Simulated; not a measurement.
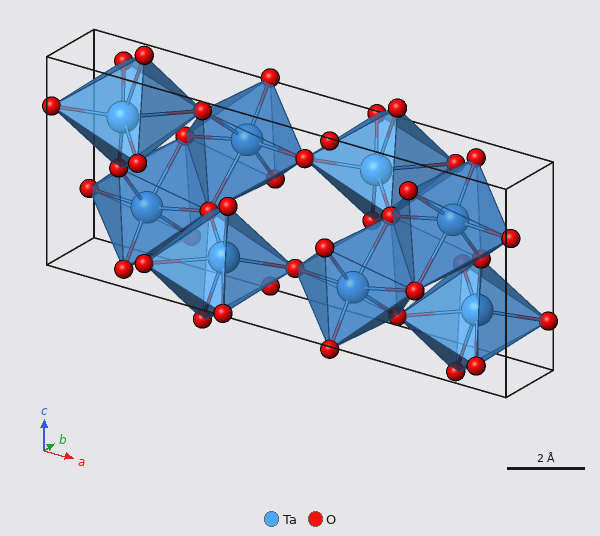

Figure 1. The input geometry (polyhedral view of the cell 2 times as large as that of the calculation, set on its symmetry axes, seen slightly off an axis; polyhedra are completed across the faces of the cell). An atom can appear more than once, as a periodic image.

**Phonon calculation, with input and output: Ta₂O₅ (part 1 of 2)**

The run: phonon calculation of Ta₂O₅ (C2/c, 14 atoms in the cell). Method and program: DFT PBEsol, scalar-relativistic, plane waves, PAW, no spin polarisation.

The structure derives from an entry of the Crystallography Open Database. It belongs to a series of runs on one base structure; here: zone-centre phonons and field response.

The program's output:
```
Engine: dft, x86_64-unknown-linux-gnu
Pseudopotentials: kind: paw
Pseudopotential: Ta, paw, valence charge 13, recommended cutoff 420 eV (normal), Ta.paw
Pseudopotential: O, paw, valence charge 6, recommended cutoff 420 eV (normal), O.paw
Functional definition: PBEsol
  exchange = pbesol_x
  correlation = pbesol_c
Crystal: 14 atoms, lattice volume = 167.513 Å³
Basis set: ecut = 420 eV, 3269 PW (Γ), exchange–correlation on 96×96×80 points (8 copies of the dense FFT grid, shifted against one another)
Bands: 70, of which v1, the nominal top of the filled ones, is band 56 counted from 1 (55 counted from 0)
Symmetry: 4 space group operations
k-points: 76 of 144 (irreducible under 1 space group operation, time reversal used)
Non-local potential: Ta, projectors of the file, l = 0: 3, l = 1: 2, l = 2: 2, l = 3: 1
Non-local potential: O, projectors of the file, l = 0: 2, l = 1: 2, l = 2: 1
PAW form: soft (Blöchl's): semilocal exchange-correlation on the pseudo side does not see the compensation charge
PAW frozen core: Ta, regenerated for the run's functional, and the local potential with it (the file was generated under x = pbe(κ = 0.804, μ = 0.2195149727645171), c = pbe(β = 0.06672455060314922))
PAW frozen core: O, regenerated for the run's functional, and the local potential with it (the file was generated under x = pbe(κ = 0.804, μ = 0.2195149727645171), c = pbe(β = 0.06672455060314922))
PAW one-centre angular grid: Ta, 590 points (default); XC on 64 Gauss nodes
PAW one-centre angular grid: O, 110 points (default); XC on 64 Gauss nodes
Initial density: superposition of atomic densities (neutral atoms: chi_scale 0, normalization atom), corrected by the library's trained network
Initial wavefunctions: pseudopotential atomic-orbital guess
Functional: x = pbesol(κ = 0.804, μ = 0.12345679012345678), c = pbesol(β = 0.046)
SCF iter   1: F=—  HF=-44849.370893 eV  |F-HF|=—  |Δ(HF+E_count)|=         —  Δρ=1.93e-2  dr2=5.51e-1  ethr=1.77e-3  ⟨swp⟩=5.0  Hψ=18798  notcnv=0  defer=903
preconditioner: auto → Resta (q_TF=auto, 2.551 Å⁻¹)  ε∞=6.1  [insulator: Δε(μ)=2.945 eV  Ē_g=11.347 eV  n_scr=40 (ndim 8)  ℏωp=25.7 eV  f_vac=0.043  ε∞_Penn≈6.1]
SCF iter   2: F=—  HF=-44849.254099 eV  |F-HF|=—  |Δ(HF+E_count)|=   1.17e-1  Δρ=5.20e-3  dr2=3.06e-2  ethr=4.92e-4  ⟨swp⟩=2.0  Hψ=8637  notcnv=0  defer=905
SCF iter   3: F=—  HF=-44849.248267 eV  |F-HF|=—  |Δ(HF+E_count)|=   5.83e-3  Δρ=1.52e-3  dr2=2.16e-3  ethr=2.74e-5  ⟨swp⟩=2.0  Hψ=7544  notcnv=0  defer=912
SCF iter   4: F=—  HF=-44849.248765 eV  |F-HF|=—  |Δ(HF+E_count)|=   4.98e-4  Δρ=7.67e-4  dr2=7.96e-4  ethr=1.93e-6  ⟨swp⟩=2.7  Hψ=8774  notcnv=0  defer=912
SCF iter   5: F=—  HF=-44849.248669 eV  |F-HF|=—  |Δ(HF+E_count)|=   9.54e-5  Δρ=1.41e-4  dr2=2.92e-5  ethr=7.11e-7  ⟨swp⟩=2.0  Hψ=7446  notcnv=0  defer=568
SCF iter   6: F=—  HF=-44849.248686 eV  |F-HF|=—  |Δ(HF+E_count)|=   1.71e-5  Δρ=5.74e-5  dr2=6.39e-6  ethr=2.61e-8  ⟨swp⟩=2.0  Hψ=7795  notcnv=0  defer=565
SCF iter   7: F=—  HF=-44849.248815 eV  |F-HF|=—  |Δ(HF+E_count)|=   1.29e-4  Δρ=1.99e-5  dr2=9.33e-7  ethr=5.71e-9  ⟨swp⟩=2.0  Hψ=6338  notcnv=0  defer=565
SCF iter   8: F=—  HF=-44849.248815 eV  |F-HF|=—  |Δ(HF+E_count)|=   9.91e-8  Δρ=1.13e-5  dr2=1.79e-7  ethr=8.33e-10  ⟨swp⟩=2.0  Hψ=7459  notcnv=0  defer=565
SCF iter   9: F=—  HF=-44849.248815 eV  |F-HF|=—  |Δ(HF+E_count)|=   2.46e-8  Δρ=2.50e-6  dr2=1.29e-8  ethr=1.60e-10  ⟨swp⟩=2.0  Hψ=7593  notcnv=0  defer=565
SCF iter  10: F=—  HF=-44849.248815 eV  |F-HF|=—  |Δ(HF+E_count)|=   4.46e-9  Δρ=5.32e-7  dr2=8.45e-10  ethr=1.15e-11  ⟨swp⟩=2.0  Hψ=7054  notcnv=0  defer=565
SCF iter  11: F=-44849.248815 eV  HF=-44849.248815 eV  |F-HF|=7.28e-12  |Δ(HF+E_count)|=  3.71e-10  Δρ=1.37e-7  dr2=4.14e-11  ethr=1.00e-12  ⟨swp⟩=14.9  Hψ=32606  notcnv=0
SCF 1 converged in 11 iterations: F = -44849.248815 eV  dr2 = 4.14e-11
  greatest PAW one-centre occupation: 1.000 electrons in one spin orbital (limit 2), on the Ta atom at site 3 (counted from 0), in its partial waves of l = 0
NSCF: frozen V_eff on 3 k-points
DFPT response loops at Γ: preconditioner auto → Resta (q_TF=auto, 2.551 Å⁻¹)  ε∞=4.3 (no band partly filled); β = 1.00, the filter's whole step (`scf.mixing.beta` (0.50) is not read by the response loops at its default; to damp them type it under 1.00, their step now; it binds the ground state too); Broyden in place of MSR1
── the response to a field inside a basis, on 6×6×4 k-points: an SCF that follows is theirs, and a resumed run solves both again ──
Bands: 57, of which v1, the nominal top of the filled ones, is band 56 counted from 1 (55 counted from 0)
k-points: 42 of 144
Initial density: handed on by an earlier stage of this run
Initial wavefunctions: pseudopotential atomic-orbital guess (no wavefunctions were taken with the density)
Eigensolver: Dense (42 Hₖ)
SCF iter   1: F=—  HF=-44849.012204 eV  |F-HF|=—  |Δ(HF+E_count)|=         —  Δρ=6.12e-4  dr2=1.67e-4  ethr=1.00e-1
preconditioner: auto → Resta (q_TF=auto, 2.551 Å⁻¹)  ε∞=8.3  [insulator: Δε(μ)=3.202 eV  Ē_g=9.525 eV  n_scr=40 (ndim 8)  ℏωp=25.7 eV  f_vac=0.041  ε∞_Penn≈8.3]
SCF iter   2: F=—  HF=-44849.012274 eV  |F-HF|=—  |Δ(HF+E_count)|=   7.04e-5  Δρ=3.18e-4  dr2=6.28e-5  ethr=1.49e-7
SCF iter   3: F=—  HF=-44849.012310 eV  |F-HF|=—  |Δ(HF+E_count)|=   3.57e-5  Δρ=1.38e-4  dr2=1.83e-5  ethr=5.60e-8
SCF iter   4: F=—  HF=-44849.012309 eV  |F-HF|=—  |Δ(HF+E_count)|=   1.41e-6  Δρ=2.26e-5  dr2=6.39e-7  ethr=1.63e-8
SCF iter   5: F=—  HF=-44849.012309 eV  |F-HF|=—  |Δ(HF+E_count)|=   5.99e-7  Δρ=1.63e-5  dr2=4.01e-7  ethr=5.71e-10
SCF iter   6: F=-44849.012309 eV  HF=-44849.012309 eV  |F-HF|=9.79e-9  |Δ(HF+E_count)|=   1.90e-8  Δρ=2.63e-6  dr2=1.24e-8  ethr=3.58e-10
SCF 1 converged in 6 iterations: F = -44849.012309 eV  dr2 = 1.24e-8
DFPT response loops at Γ: mixed as the last ones told, above
SCF converged after 11 iterations
Free energy (F): -44849.248815 eV
Harris-Foulkes:  -44849.248815 eV  (|F-HF|=7.28e-12)
Internal energy: -44849.248815 eV  (E = F + TS)
E sigma→0 (E₀):  -44849.248815 eV
Fermi energy:    8.697151 eV
--- Per-component energies (eV) ---
  E_band       = -868.482622
  E_kinetic    = 3197.155071
  E_local      = -6988.912540  (includes V_loc(G=0)·N_el)
  E_nonlocal   = 551.951049
  E_hartree    = 2465.746360
  E_xc         = -1589.245156
  E_vxc        = -1740.386891  (∫ρ·V_xc dr)
  E_paw        = -34615.523898  (= ΣΔE_a)
  E_vpaw       = -819.807424  (= ΣTr[D̂ρ^β])
  E_aug_tail   = 0.025242  (compensation charges beyond the density's cutoff)
  E_ewald      = -7871.652408
  E_core_change = 1.207465  (= ΣΔE_core)
  E_smearing   = -0.000000  (= −TS)
  E_closure    = 0.000000  (closes the sum)
  Σ components = -44849.248815   (vs F -44849.248815, Δ=0.00e0)
--- Band table (eV; the first three rows and the last of 76) ---
  k-point 0: bands = ["-58.5251", "-58.5181", "-58.5180", "-58.5174", "-25.2988", "-25.2974", "-25.2464", "-25.2282", "-25.1847", "-25.1641", "-25.0898", "-25.0705", "-25.0639", "-25.0576", "-25.0545", "-25.0287", "-9.2783", "-8.3460", "-8.3397", "-8.0997", "-7.7441", "-7.5992", "-7.2811", "-7.1636", "-7.0313", "-7.0275", "2.9868", "3.3800", "3.6325", "3.7935", "3.8032", "3.8748", "4.0043", "4.1548", "4.5054", "4.9945", "5.1613", "5.3616", "5.4484", "6.0367", "6.4091", "6.4660", "6.8383", "6.8657", "6.8825", "6.9361", "7.2907", "7.3085", "7.5023", "7.6435", "7.9212", "7.9747", "8.0908", "8.2047", "8.3381", "8.6972", "12.1617", "12.3121", "12.8427", "12.9049", "13.0139", "13.2767", "13.6123", "13.8601", "14.0658", "14.2238", "15.0307", "15.5032", "15.5689", "16.2005"]
  k-point 1: bands = ["-58.5243", "-58.5197", "-58.5177", "-58.5170", "-25.2899", "-25.2833", "-25.2288", "-25.2095", "-25.1764", "-25.1682", "-25.1069", "-25.1012", "-25.0757", "-25.0703", "-25.0493", "-25.0293", "-9.0839", "-8.3248", "-8.1804", "-8.0041", "-7.7119", "-7.6324", "-7.4184", "-7.3085", "-7.2203", "-7.1686", "3.2300", "3.4432", "3.6107", "3.7928", "4.0438", "4.1915", "4.3289", "4.4445", "4.7203", "4.7847", "5.0372", "5.4152", "5.4704", "5.8235", "5.8796", "6.3792", "6.4357", "6.8391", "6.8707", "6.9807", "7.1678", "7.2241", "7.3412", "7.4903", "7.6321", "8.0347", "8.0483", "8.1824", "8.3025", "8.6259", "12.3424", "12.5222", "12.8855", "12.9877", "13.0139", "13.4823", "13.5591", "14.0121", "14.4531", "14.4935", "14.8447", "15.2327", "16.1127", "16.3047"]
  k-point 2: bands = ["-58.5222", "-58.5222", "-58.5172", "-58.5172", "-25.2746", "-25.2746", "-25.1880", "-25.1880", "-25.1696", "-25.1696", "-25.1356", "-25.1356", "-25.0920", "-25.0920", "-25.0368", "-25.0368", "-8.6210", "-8.6210", "-7.8635", "-7.8635", "-7.6051", "-7.6051", "-7.5533", "-7.5533", "-7.4538", "-7.4538", "3.5555", "3.5555", "3.8031", "3.8031", "4.1180", "4.1180", "4.8093", "4.8093", "4.8585", "4.8585", "5.2511", "5.2511", "5.6914", "5.6914", "5.8426", "5.8426", "6.1616", "6.1616", "6.5671", "6.5671", "7.0941", "7.0941", "7.2892", "7.2892", "7.9574", "7.9574", "8.1471", "8.1471", "8.4059", "8.4059", "12.4853", "12.4853", "12.9261", "12.9261", "13.5663", "13.5663", "14.1418", "14.1418", "14.3887", "14.3887", "14.8550", "14.8550", "16.5766", "16.5766"]
  k-point 75: bands = ["-58.5216", "-58.5216", "-58.5177", "-58.5177", "-25.2563", "-25.2563", "-25.1914", "-25.1914", "-25.1617", "-25.1617", "-25.1141", "-25.1141", "-25.0952", "-25.0952", "-25.0791", "-25.0791", "-8.4170", "-8.4170", "-8.0238", "-8.0238", "-7.7653", "-7.7653", "-7.4949", "-7.4949", "-7.4121", "-7.4121", "3.4655", "3.4655", "3.8326", "3.8326", "4.1731", "4.1731", "4.7807", "4.7807", "5.0231", "5.0231", "5.4544", "5.4544", "5.5708", "5.5708", "5.9263", "5.9263", "6.1824", "6.1824", "6.5058", "6.5058", "6.8724", "6.8724", "7.2406", "7.2406", "7.8171", "7.8171", "8.2722", "8.2722", "8.4385", "8.4385", "12.0847", "12.0847", "13.2735", "13.2735", "13.4703", "13.4703", "14.3232", "14.3232", "14.4425", "14.4425", "14.9113", "14.9113", "16.4684", "16.4684"]
```

Time and hardware: the PBEsol phonon run behind this took 20 min of wall time on 4 threads of Intel Xeon at 2.5 GHz (Skylake/Cascade Lake), with a peak memory of 3.8 GiB. Command: `dft run input.yaml --threads 4 --pin off --max-ram 12288MiB --backend cpu --events-out ev --progress --plain --runs-dir out`. The host was shared, so the time is rough. The program was a development build.
